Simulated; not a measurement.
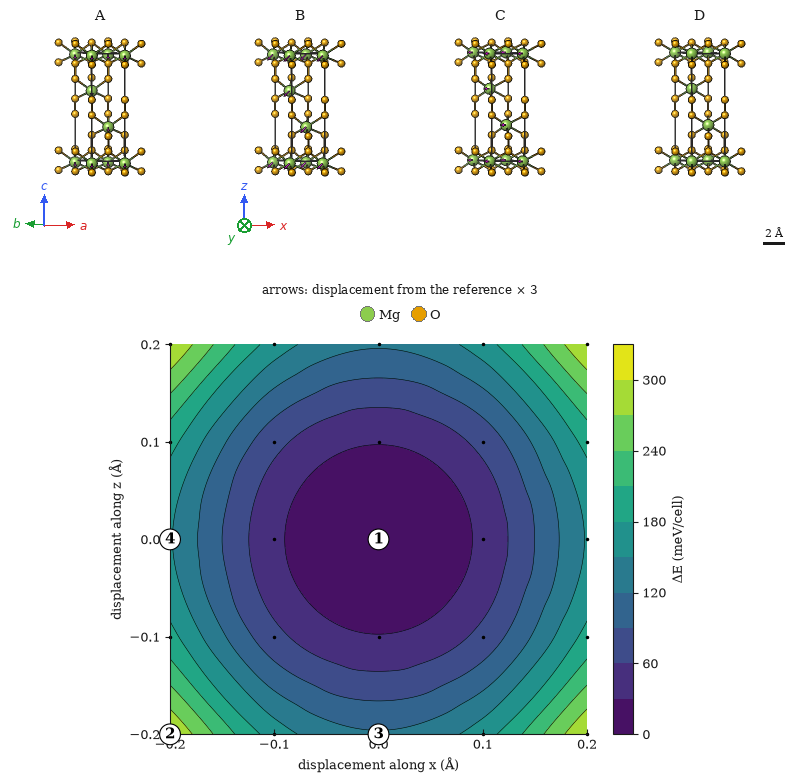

A crystal of MgO2 (R-3m): the Mg atom (one in each cell of 3 atoms) is moved over the plane of the Cartesian directions x and z, all else fixed. The map is interpolated between the computed points (dots). The frames are shuffled; each belongs to one numbered point. Style: ball-and-stick. Shown: the conventional cell (3 times the calculation's cell), nearly along the normal of the scanned plane. Purple arrows: displacements from the reference. Lengths and directions refer to the drawn axes.

All numbers below come from DFT PBEsol, scalar-relativistic, plane waves, PAW. Settings: plane-wave cutoff 420 eV; k-point mesh 12 × 12 × 12; occupations gaussian; smearing width 0.05 eV; no spin polarisation. Energies (free energies at the smearing named) are counted from the cell as listed in its source, which wasn't relaxed.

> Which frame belongs to which numbered point?

Point 1 is frame D, at (0.00, 0.00) and 0 meV/cell; 2 is frame B, at (−0.20, −0.20) and 301 meV/cell; 3 is frame A, at (0.00, −0.20) and 124 meV/cell; 4 is frame C, at (−0.20, 0.00) and 153 meV/cell. In pairs of (displacement along x (Å); displacement along z (Å)): the lowest computed point lies at (0.00, 0.00) (0 meV/cell), the highest at (−0.20, −0.20), (0.20, 0.20), (−0.20, 0.20), (0.20, −0.20) (301 meV/cell).  Over the ranges scanned the energy rises by about as much along both axes.

Cost: 9 of the runs behind this (PBEsol single point; inputs of 3 atoms) needed 3.6 to 31 s of wall time each (median 14 s), on one thread of Arm Neoverse V2 or Intel Xeon at 2.7 GHz. Launch command: `dft run input.yaml --threads 1 --pin off --max-ram 2560MiB --backend cpu --events-out ev --progress --plain --runs-dir out`. The hosts were shared, so the times are rough. The program was a development build.
